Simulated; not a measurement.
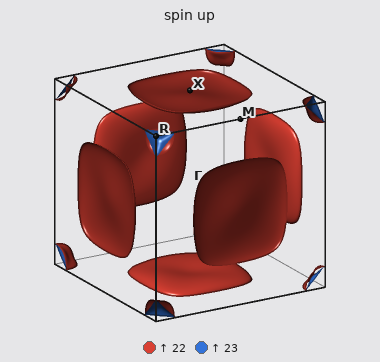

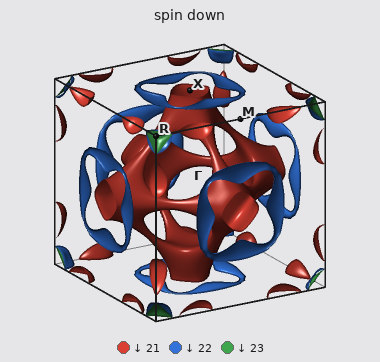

Spin-resolved Fermi surfaces of YbPd in space group Pm-3m; the net moment is 0.2 μB per cell, and spin up is the majority channel.

Level of theory: DFT PBE, scalar-relativistic, plane waves, PAW; levels and slopes on a dense k mesh at the converged density. Collinear spin polarisation. Mesh 34×34×34, interpolated with the band slopes. Cell and positions as given, without relaxation (residual pressure 4 GPa).

> How do the two spin channels differ at the Fermi level?

Spin up has two and spin down three bands crossing, with 0.42 and 9.6 states/eV per cell, so (N↑ − N↓)/(N↑ + N↓) = −0.92.

> Describe the sheets.

Spin-up band 22: three electron pockets centred at X (each 1.9 % of the zone) and one electron pocket centred at R (0.51 % of the zone); mean Fermi speed 4.3 × 10⁵ m/s.
Spin-up band 23: one electron pocket centred at R (0.27 % of the zone); weight Yb (59 %) and Pd (41 %).
Spin-down band 21: six hole pockets on the R–M line (each 0.15 % of the zone), only 50 meV deep and an open hole network that joins neighbouring zones in all directions (7.1 % of the zone); weight almost wholly on Yb.
Spin-down band 22: one electron pocket centred at R (0.36 % of the zone) and three electron pockets in a ring or shell around X (each 0.30 % of the zone), only 40 meV deep; weight Yb (79 %) and Pd (21 %).
Spin-down band 23: one electron pocket centred at R (0.23 % of the zone); mean Fermi speed 3.4 × 10⁵ m/s; weight Yb (69 %) and Pd (31 %).
A pocket cut by a face of the zone is counted once with the part on the opposite face.
Weights are shares of the states' density in the atoms' Voronoi cells.
The shape of the surface of spin-down band 21 changes its kind within 0.04 eV of this level, so small parts may appear, vanish, join or separate.

The f electrons are treated as band states by a semilocal functional, which places them too near the Fermi level in most such compounds. The run ends with a net moment of 0.2 μB a cell, the order reached from its starting moments, not necessarily the lowest. Spin-orbit coupling is left out; with Yb and Pd it can split, shift or remove sheets. A band edge lies within 0.03 eV of the Fermi level, so pockets and density of states there aren't settled. Necks and pockets thinner than about two mesh steps aren't resolved, so separate pockets may in truth be joined.

Run time: the run behind this (2 atoms in its input) needed 2.3 min of wall time on one thread of Arm Neoverse V1, with a peak memory of 1.2 GiB. The command was `dft run input.yaml --threads 1 --pin off --max-ram 3072MiB --backend cpu --events-out ev --progress --plain --runs-dir out`. The host was shared, so the time is rough. The program was a development build.
